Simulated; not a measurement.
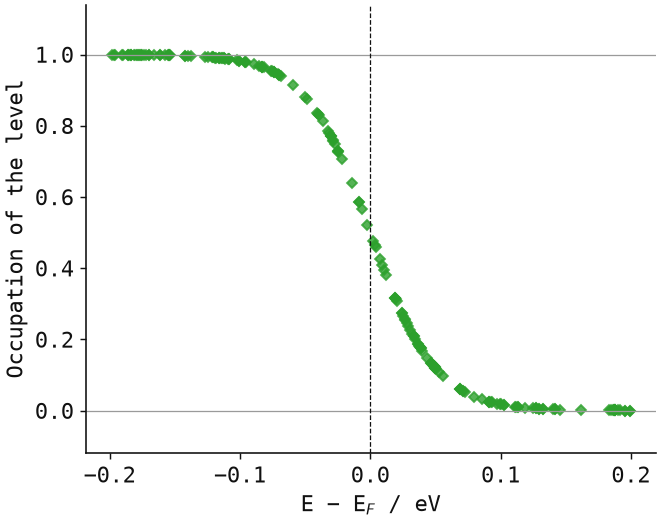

Occupations of the one-electron levels of the k mesh against their energy, from a run on VClO, space group Pmmn (No. 59), 6 atoms in the cell, with the program.

Which smearing scheme was used (Fermi-Dirac, Gaussian, Methfessel-Paxton or cold), and about what width?

Answer. Fermi-Dirac smearing with a width of 0.025 eV. The occupations stay between 0 and 1 and have long exponential tails; the slope at the Fermi level is 1/(4 × width).

Time and hardware: the run behind this (6 atoms in its input) took 27 s on 4 threads of Arm Neoverse V1, with a peak memory of 0.92 GiB. The host was shared, so the time is rough. The program was a development build.
